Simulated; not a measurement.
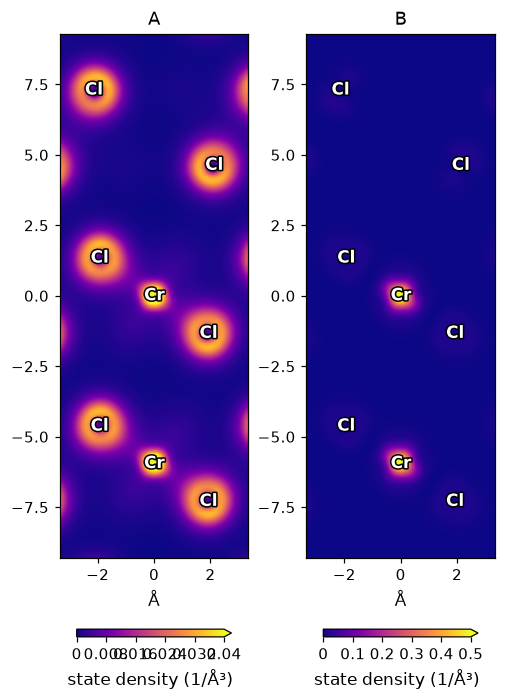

CrCl$_{3}$: densities of the states in two energy windows, on the (100) plane of the conventional cell.

Space group R-3; spin-polarised. Net moment 6.0 μB in the 8-atom cell of the calculation; other magnetic orders weren't tried. The cell comes from a database of computed structures, not from a measurement.

Theory: DFT PBE, scalar-relativistic, plane waves, PAW.

In a PAW calculation such maps are meaningful between the atoms, not at the nuclei.

```yaml
crystal:
  lattice:
    - [-2.99806, 5.19278, 0.00000]
    - [5.99611, 0.00000, 0.00000]
    - [0.00000, 0.00000, -17.88521]
  atoms:
    - { symbol: Cr, position: [0.33333, 0.66667, 0.33320] }
    - { symbol: Cr, position: [0.00000, 0.00000, 0.66653] }
    - { symbol: Cr, position: [0.66667, 0.33333, 0.99986] }
    - { symbol: Cr, position: [0.33333, 0.66667, 0.00014] }
    - { symbol: Cr, position: [0.00000, 0.00000, 0.33347] }
    - { symbol: Cr, position: [0.66667, 0.33333, 0.66680] }
    - { symbol: Cl, position: [0.31069, 0.97765, 0.25866] }
    - { symbol: Cl, position: [0.64402, 0.64432, 0.92533] }
    - { symbol: Cl, position: [0.97735, 0.31098, 0.59199] }
    - { symbol: Cl, position: [0.31098, 0.33363, 0.40801] }
    - { symbol: Cl, position: [0.64432, 0.00030, 0.07467] }
    - { symbol: Cl, position: [0.97765, 0.66697, 0.74134] }
    - { symbol: Cl, position: [0.02235, 0.33303, 0.25866] }
    - { symbol: Cl, position: [0.35568, 0.99970, 0.92533] }
    - { symbol: Cl, position: [0.68902, 0.66637, 0.59199] }
    - { symbol: Cl, position: [0.66637, 0.97735, 0.40801] }
    - { symbol: Cl, position: [0.99970, 0.64402, 0.07467] }
    - { symbol: Cl, position: [0.33303, 0.31069, 0.74134] }
    - { symbol: Cl, position: [0.02265, 0.68902, 0.40801] }
    - { symbol: Cl, position: [0.35598, 0.35568, 0.07467] }
    - { symbol: Cl, position: [0.68931, 0.02235, 0.74134] }
    - { symbol: Cl, position: [0.66697, 0.68931, 0.25866] }
    - { symbol: Cl, position: [0.00030, 0.35598, 0.92533] }
    - { symbol: Cl, position: [0.33363, 0.02265, 0.59199] }
```

> Match the panels to the energy ranges (zero at the valence-band maximum): −5.2 to −1.2 eV and +1.7 to +2.3 eV.

Panel A: −5.2 to −1.2 eV, a separate group of bands, mainly Cl 3p (85 %) and Cr 3d (15 %).
Panel B: +1.7 to +2.3 eV, the bottom of the conduction band, mainly Cr 3d (70 %) and Cl 3p (25 %).
The characters are Löwdin shares on a minimal set of atomic orbitals.

Time and hardware: of two timed runs behind this (inputs of 8 atoms), the shorter took 80 s of wall time and the longer 2.2 min, on 2 threads of Arm Neoverse N1. Launch command: `dft run input.yaml --threads 2 --pin off --max-ram 4096MiB --backend cpu --events-out ev --progress --plain --runs-dir out`. The hosts were shared, and the program was a development build.
